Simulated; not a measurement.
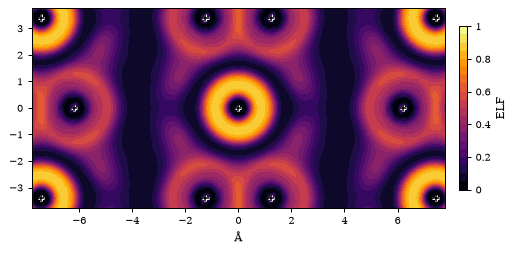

The electron localisation function on a plane through atoms (crosses mark nuclei in the plane).

Method: DFT PBE, scalar-relativistic, plane waves, PAW.

Candidates:
A. BaGe2, a = 4.81 Å, b = 4.81 Å, c = 14.87 Å, α = 90.00°, β = 90.00°, γ = 90.00°. Space group I4₁/amd.
B. NiAgO2, a = 2.94 Å, b = 2.94 Å, c = 18.37 Å, α = 90.00°, β = 90.00°, γ = 120.00°. Space group R-3m; not relaxed (largest force 0.5 eV/Å); computed pressure about 4 GPa in this cell; spin-polarised.
C. SrO, a = 5.19 Å, b = 5.19 Å, c = 5.19 Å, α = 90.00°, β = 90.00°, γ = 90.00°. Space group Fm-3m.

> Which candidate gave the map?

Candidate A: BaGe2 on the (110) plane of the conventional cell, which holds Ba and Ge. Ge–Ge (2.48 Å): the ELF peaks at about 0.65 between the atoms. Ba–Ge (3.62 Å): the ELF peaks at about 0.50 in the valence shell of Ge, 1.3 Å from its nucleus, and drops to about 0.10 between the two atoms (no shared electron pair shows on this line).

Run times: 3 timed runs behind this (PBE single point; inputs of 2 to 6 atoms) took 7.5 s to 4.4 min of wall time each, on one thread of Intel Xeon 6975P-C (Granite Rapids) or Intel Xeon Platinum 8375C (Ice Lake). The hosts were shared, and the program was a development build.
